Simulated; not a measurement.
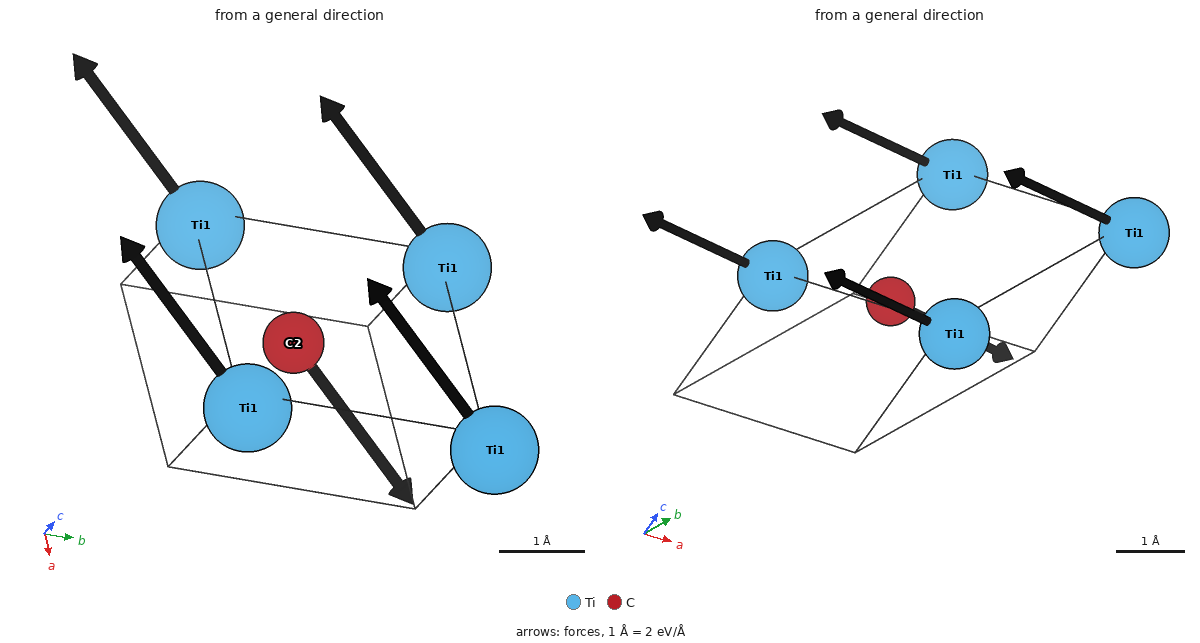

Spheres-only drawing of the structure, looking from two general directions. Lines trace the edges of the cell (the run's own, in a reduced setting). The arrows are the computed forces on the atoms.

System: TiC. Computational set-up: DFT PBE, scalar-relativistic, plane waves, PAW, a basis cut at 420 eV, k-points about 0.18 Å⁻¹ apart, Gaussian smearing of 0.1 eV, no spin polarisation.

Q: Are the atoms in equilibrium?

A: No. The atoms still feel forces of up to about 4.2 eV/Å, far above a usual threshold of 0.01 to 0.03 eV/Å.

Q: Which atom has the biggest force on it?

A: Ti1 and C2, about 4.2 eV/Å.

Its origin is a structure as deposited in the Crystallography Open Database. The cell was then strained or its atoms displaced on purpose. It went into a calculation with the program.

Run time: the PBE single point behind this (2 atoms in its input) took 70 s of wall time on one thread (processor not recorded). The program was a development build.
